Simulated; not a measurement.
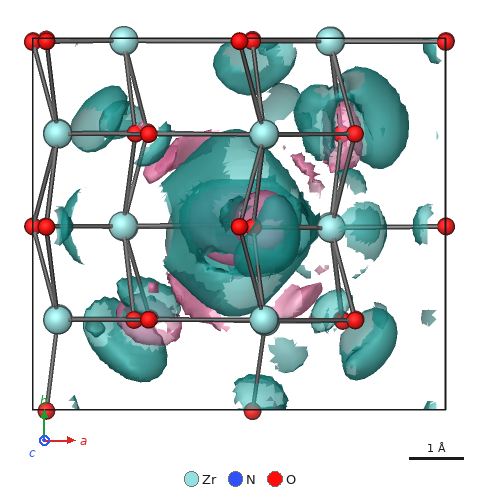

*N on an oxygen site in ZrO2 (48-site supercell, charge −1 at the neutral defect's positions). Change of density from the neutral defect, for each electron added, positive where density is gained: teal surfaces at +0.006 and pink ones at −0.006 1/Å³, in the supercell (defect at the centre) seen along the c axis (the regions close to the nuclei are left out). Cores are masked to 1.0 Å (Zr), 0.6 Å (N) and 0.6 Å (O).*

Host space group Pnma; k mesh 2×2×1, Gaussian smearing of 0.05 eV; spin-polarised; the charge is compensated by a uniform background, with no correction for the cell's size. The host cell comes from a database of computed structures, not from a measurement. Periodic copies of the defect are only 6.9 Å apart, so its states may overlap. The defect started at one place with small seeded moments; other sites and spin states weren't tried.

Level of theory: DFT PBE, scalar-relativistic, plane waves, PAW.

In a PAW calculation such maps are meaningful between the atoms, not at the nuclei.

### Where does the charge come from or go?

The map is the change of the whole density, so it holds the host's screening as well as the carrier: about 30 % of it stands above the even share that like atoms far from the site hold, and about 50 % lies on the 13 atoms within 3.0 Å of the site, out of 48. The largest shares are on the N atom at the site (20 %) and one O atom 2.5 Å from the site (under 10 %). Shares are sums over atomic cells sized by the Bader volumes. The moment goes from 1.0 to 0.0 μB. The moment changes by about one μB, so the electron added is of one spin; this alone doesn't say whether it belongs to the defect or to a host band.

Timing: 4 timed runs behind this (inputs of 48 atoms) needed 4.8 s to 1.7 min of wall time each, on 4 threads of Intel Xeon 6975P-C (Granite Rapids). Launch command: `dft run input.yaml --threads 4 --pin off --max-ram 10240MiB --backend cpu --events-out ev --progress --plain --runs-dir out`. The machines were shared, so the times are rough. The program was a development build.
